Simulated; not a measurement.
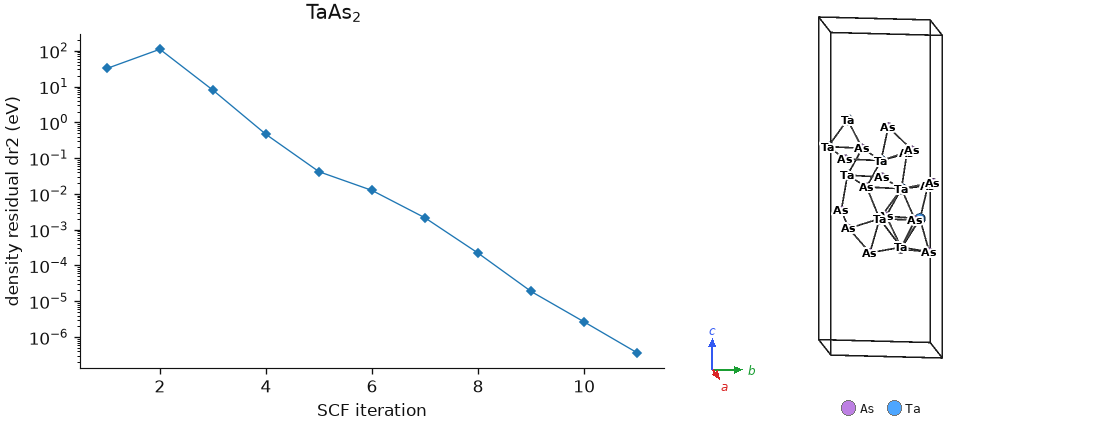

Beside the plot: the structure.

The plot shows the SCF iterations of a calculation: density residual dr2.

- system: TaAs₂ (slab, 24 atoms in the cell)
- method: DFT PBE, spin-orbit coupling, plane waves, PAW; cutoff 420 eV, 7×5×1 k-mesh, Gaussian smearing of 0.1 eV

### Did the calculation converge?

It did not finish: the time limit cut it off after 11 iterations. The residual is still falling at the last step (down to 4 × 10⁻⁷).

### What is the residual at the start and at the end?

It starts near 30 and ends near 4 × 10⁻⁷ eV.

Run time: a run of the PBE single point with spin-orbit coupling behind this was stopped at its time limit after 29 min of wall time on 8 threads of Intel Xeon at 2.5 GHz (Skylake/Cascade Lake). Shared host; development build.
